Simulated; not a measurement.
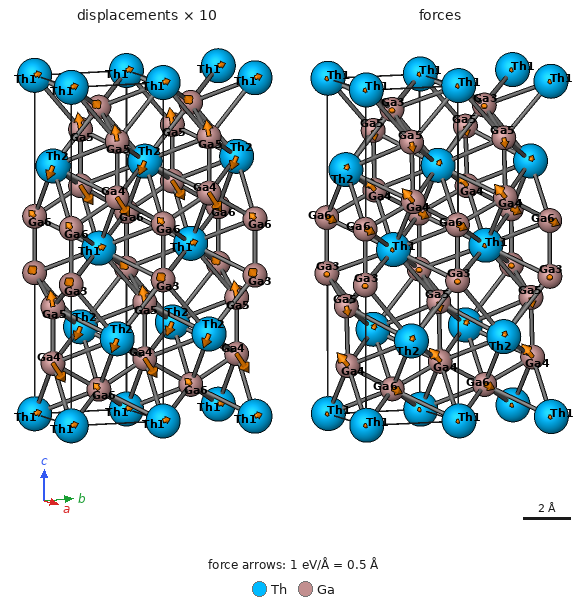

Left: solid ThGa2 (built on the ThGa2-type type), with orange arrows for the displacements applied to it (without the part that the change of the cell carries along). Right: the displaced structure with the computed forces. Besides, the cell is strained by +1.9 % along [3 2 0], −0.6 % along [1 −2 1], −1.6 % roughly along [3 −3 −1] (volume −0.3 %). The picture is a ball-and-stick view of the conventional cell (2 times the calculation's cell), repeated 1 × 2 × 1 with one cell outlined, seen slightly off an axis. Lengths and directions refer to the drawn axes.

Method: DFT PBE, scalar-relativistic, plane waves, PAW. Settings: plane-wave cutoff 420 eV; k-point mesh 10 × 10 × 10; occupations gaussian; smearing width 0.05 eV; no spin polarisation.

Question: Where do the forces point?

Answer: Atoms are displaced by up to 0.11 Å (root mean square over those that move 0.07 Å) relative to the cell: Ga4 0.11 Å along [−1 3 −1], Th2 0.07 Å along [−1 −2 −2]. No relaxation follows. Among the bonded contacts that change: Ga–Ga 2.461 → 2.321 to 2.602 Å, Ga–Th 3.259 → 3.159 to 3.372 Å. The space group (tolerance 0.01 Å) goes from I4_1/amd (No. 141) to P1 (No. 1). Energy change: +38.1 meV per atom. The pressure goes from 0.1 to 1.1 GPa. The principal stresses (compression positive) are 3.5 GPa roughly along [1 −1 0], 1.7 GPa along [1 2 −2], −1.7 GPa roughly along [1 1 0]. The largest force is 1.7 eV/Å, on Ga4, along [0 −3 1]. The forces mostly point back along the displacements (cosine −0.92). Both are metals.

Wall times with 6 atoms in the input: PBE fixed-volume relaxation, 36 s; PBE single point, 90 s. They ran on 4 threads of Arm Neoverse V1. Launch command: `dft run input.yaml --threads 4 --pin off --max-ram 8192MiB --backend cpu --events-out ev --progress --plain --runs-dir out`. Each time covers all that its run computed. The hosts were shared, and the program was a development build.
